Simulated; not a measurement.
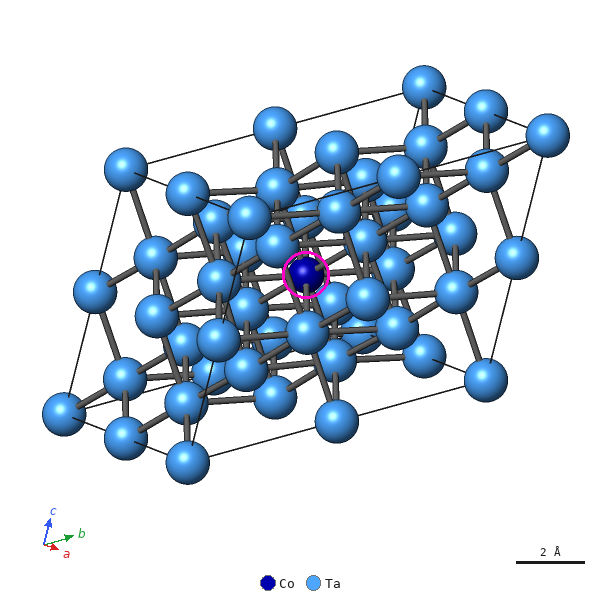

The crystal in a ball-and-stick representation, seen slightly off an axis. One supercell is outlined, and atoms on its boundary appear in each equivalent place. The host is Ta, in a cell of 32 sites, and the cell is neutral. A ring marks the defect's site.

Spot the defect.

Answer. Cobalt on a tantalum site (a substitutional impurity). It is bonded to eight Ta in a cubic arrangement at about 2.8 Å. Some metal-metal contacts may not be counted.

The atoms were relaxed in the host's cell with DFT PBE, scalar-relativistic, plane waves, PAW.

Cost: the PBE relaxation behind this needed 11 min of wall time on 4 threads of Intel Xeon Platinum 8259CL (Skylake/Cascade Lake). Shared machine; development build.
